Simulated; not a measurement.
Fe3Ge

```cif
data_structure
_symmetry_space_group_name_H-M 'P 1'
_symmetry_Int_Tables_number 1
_cell_length_a 3.7345
_cell_length_b 3.7345
_cell_length_c 3.7345
_cell_angle_alpha 90.000
_cell_angle_beta 90.000
_cell_angle_gamma 90.000
_cell_volume 52.08
loop_
_atom_site_label
_atom_site_type_symbol
_atom_site_fract_x
_atom_site_fract_y
_atom_site_fract_z
_atom_site_occupancy
Fe1 Fe 0.00000 0.50000 0.50000 1
Fe2 Fe 0.50000 0.50000 0.00000 1
Fe3 Fe 0.50000 0.00000 0.50000 1
Ge1 Ge 0.00000 0.00000 0.00000 1
```

Space group Pm-3m; a structure from a database of computed crystals, not necessarily the ambient phase; changed on purpose from its base cell (volume × 1.06); computed pressure about −8 GPa in this cell; spin-polarised.

These are results of an electronic-structure code, DFT r2SCAN, scalar-relativistic, plane waves, PAW, not measurements.

Core electrons are frozen (PAW), and the valence fields are smoothed inside the atomic spheres.

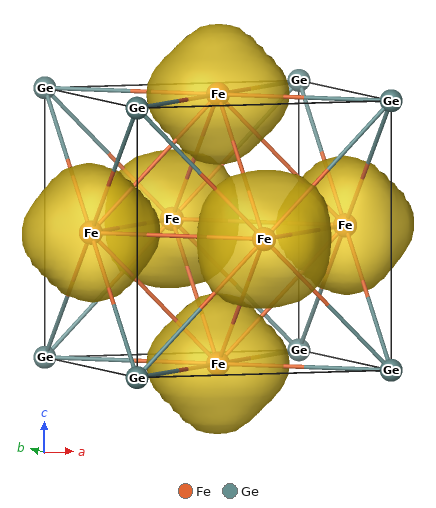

Figure 1. Isosurface of the spin density (up minus down) at +0.1 e/Å³ (yellow), seen at an oblique angle. Sticks mark near contacts.

Q: Describe the spin distribution.

A: The largest spin moments sit on Fe: +2.8 μB (×3) in one cell of 4 atoms, with smaller moments on Ge (up to −0.14 μB): parallel moments (a ferromagnetic arrangement) in this solution. The cell of the calculation (4 atoms) carries 8.0 μB of net spin moment.

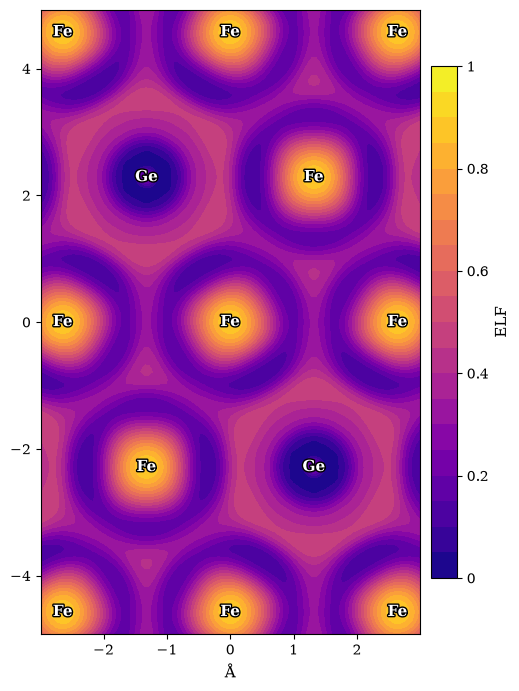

Figure 2. Electron localisation function on the (111) plane of the conventional cell.

Q: Interpret the plot.

A: The section cuts through Fe and Ge sites.
Fe–Fe (2.64 Å): the ELF is about 0.30 at the midpoint.
Fe–Ge (2.64 Å): the ELF is about 0.35 at the midpoint.
The features right at Fe lie inside the PAW spheres, where the map follows smoothed inner orbitals and isn't to be read closely.

Q: Does the calculation make it a metal, or give it a gap?

A: It is gapless in this calculation (a metal or semimetal).

The r2SCAN single point behind this (4 atoms in its input) took 92 s of wall time on one thread of Arm Neoverse V2. Launch command: `dft run input.yaml --threads 1 --pin off --max-ram 2560MiB --backend cpu --events-out ev --progress --plain --runs-dir out`. The host was shared, and the program was a development build.
